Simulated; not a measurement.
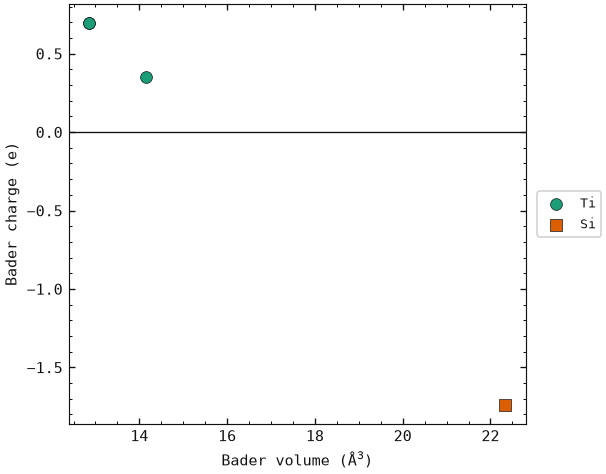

Bader charges of the atoms (positive: electrons lost), against the volumes of their basins.

System: Ti₃Si, space group Fm-3m, 4 atoms in the cell.

```cif
data_structure
_symmetry_space_group_name_H-M 'Fm-3m'
_symmetry_Int_Tables_number 225
_cell_length_a 6.2900
_cell_length_b 6.2900
_cell_length_c 6.2900
_cell_angle_alpha 90.000
_cell_angle_beta 90.000
_cell_angle_gamma 90.000
_cell_volume 248.86
loop_
_atom_site_label
_atom_site_type_symbol
_atom_site_symmetry_multiplicity
_atom_site_Wyckoff_symbol
_atom_site_fract_x
_atom_site_fract_y
_atom_site_fract_z
_atom_site_occupancy
Ti1 Ti 8 c 0.25000 0.25000 0.75000 1
Ti2 Ti 4 a 0.00000 0.00000 0.00000 1
Si1 Si 4 b 0.50000 0.00000 0.00000 1
```

Computed with an electronic-structure code: DFT PBE, scalar-relativistic, plane waves, PAW, spin-polarised, 12×12×12 k mesh, 420 eV cutoff.

### Which way does charge flow, and how much?

The Bader charges are Ti from +0.35 to +0.69 e and Si −1.74 e. Electrons move from Ti to Si, 1.7 e a cell.

### Are all Ti atoms alike?

The charges of the Ti atoms differ by up to 0.35 e, so they sit on unlike sites.

### Which atoms take the most room?

Si has the largest basins, 22.3 Å³ on average, and Ti the smallest, 13.3 Å³.

Timing: the run behind this (4 atoms in its input, 2 SCF iterations) took 63 s on one thread of Intel Xeon at 2.7 GHz, with a peak memory of 0.54 GiB. Launch command: `dft run input.yaml --threads 1 --pin off --max-ram 2560MiB --backend cpu --events-out ev --progress --plain --runs-dir out`. The host was shared, so the time is rough. The program was a development build.
